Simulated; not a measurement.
ZnCl2 (space group I-42d, No. 122). Coordinates: the geometry relaxed at fixed volume with DFT r2SCAN, scalar-relativistic, plane waves, PAW.

```cif
data_structure
_symmetry_space_group_name_H-M 'I-42d'
_symmetry_Int_Tables_number 122
_cell_length_a 5.3143
_cell_length_b 5.3143
_cell_length_c 10.2856
_cell_angle_alpha 90.000
_cell_angle_beta 90.000
_cell_angle_gamma 90.000
_cell_volume 290.49
loop_
_atom_site_label
_atom_site_type_symbol
_atom_site_symmetry_multiplicity
_atom_site_Wyckoff_symbol
_atom_site_fract_x
_atom_site_fract_y
_atom_site_fract_z
_atom_site_occupancy
Zn1 Zn 4 a 0.00000 0.00000 0.00000 1
Cl1 Cl 8 d 0.24811 0.25000 0.12500 1
```

Describe how the polyhedra about Zn are linked (bonds: Cl–Zn below 2.6 Å).

Zn: ZnCl4 tetrahedron, sharing corners with four neighbours.

They form a three-dimensional framework of corner-sharing tetrahedra.

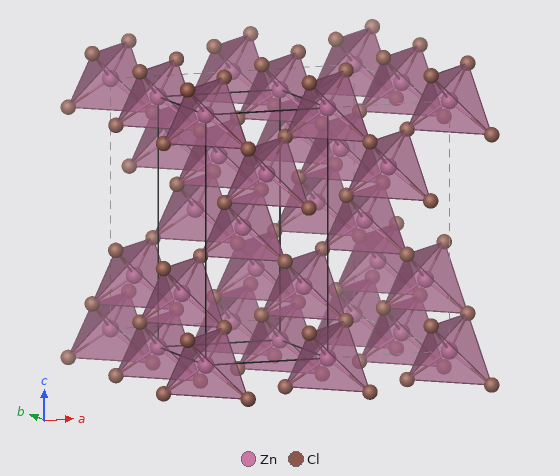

Polyhedra are drawn about Zn (bonds: Cl–Zn below 2.6 Å); other atoms are plain spheres.

Time and hardware: the r2SCAN fixed-volume relaxation behind this (6 atoms in its input) took 3.2 min (wall time) on one thread (processor not recorded). The program was a development build.
